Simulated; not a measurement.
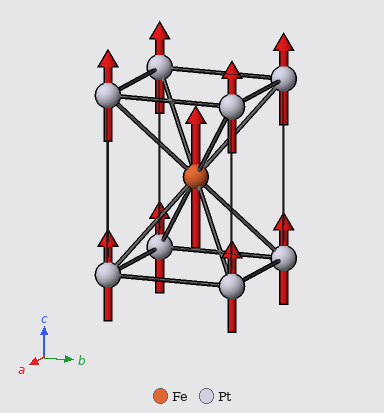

The image is a ball-and-stick drawing of a crystal, viewed slightly off an axis. One simulation cell is framed, with atoms on its boundary repeated. Arrows are the site magnetic moments above 0.25 μB; longer means larger, and red and blue are up and down (without spin-orbit coupling the axis itself is arbitrary).

This is the state reached for FePt. Computational set-up: DFT PBE, scalar-relativistic, plane waves, PAW, plane-wave cutoff 420 eV, 12×12×10 k-mesh, Gaussian smearing of 0.05 eV, collinear spins.

### What order do the moments form, and how large are they?

Ferromagnetic (within this cell). Site moments: 1 Fe +3.0 μB and 1 Pt +0.4 μB. The net spin moment of the whole cell is 3.4 μB.

It goes back to a structure as deposited in the Crystallography Open Database. The cell was then strained or its atoms displaced on purpose. The program was used for an electronic-structure calculation on it.

Timing: the PBE single point behind this (2 atoms in its input) took 11 s on 4 threads of Arm Neoverse V1, with a peak memory of 0.58 GiB. The host was shared, so the time is rough. The program was a development build.
